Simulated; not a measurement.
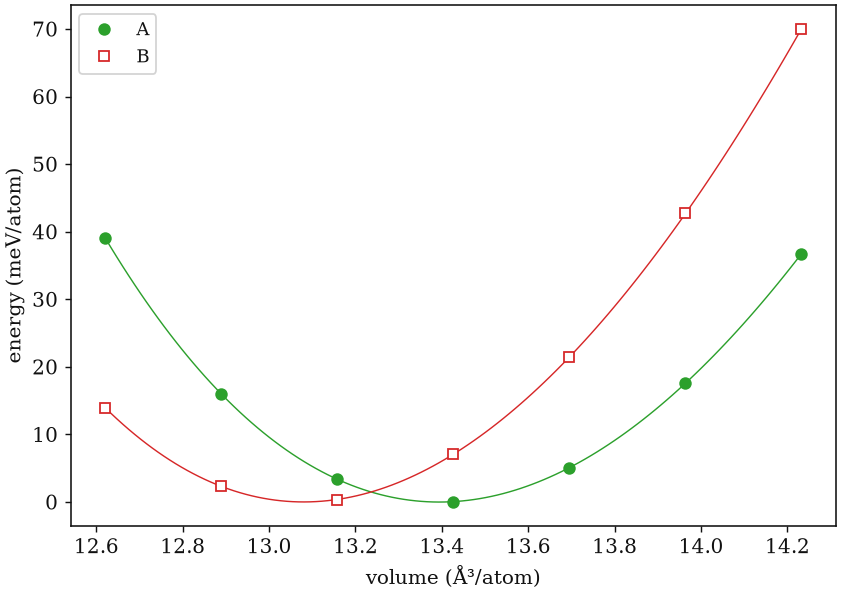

The figure compares two calculations of the energy against volume, each curve from its own zero. The first is for AlIr, space group Pm-3m (No. 221).

The cell holds 2 atoms.

How it was computed, with an electronic-structure code: plane-wave DFT, no spin polarisation; energies at scaled volumes of the given cell, shape and fractions fixed, counted from the fit's minimum, third-order Birch-Murnaghan fit. Level: r2SCAN.

k mesh 9×9×9; occupations Fermi–Dirac; smearing width 0.05 eV; potentials built-in PAW; wave cutoff 500 eV; density cutoff 2000 eV.

In the second, the level changes from r2SCAN to LDA. The second calculation uses wave cutoff 420.0 eV.

Which of A and B is the second calculation, and what did the change do?

B. The equilibrium volume falls from 13.39 to 13.08 Å³/atom (−2.3 %) and the bulk modulus rises from 251 to 259 GPa (+3.2 %).

V0 and the bulk modulus come from third-order Birch–Murnaghan fits.

Timing: 16 timed runs behind this (inputs of 2 atoms) needed 0.95 to 15 s of wall time each (median 2 s), on one thread of Intel Xeon at 2.3 GHz. The hosts were shared with other jobs. The program was a development build.
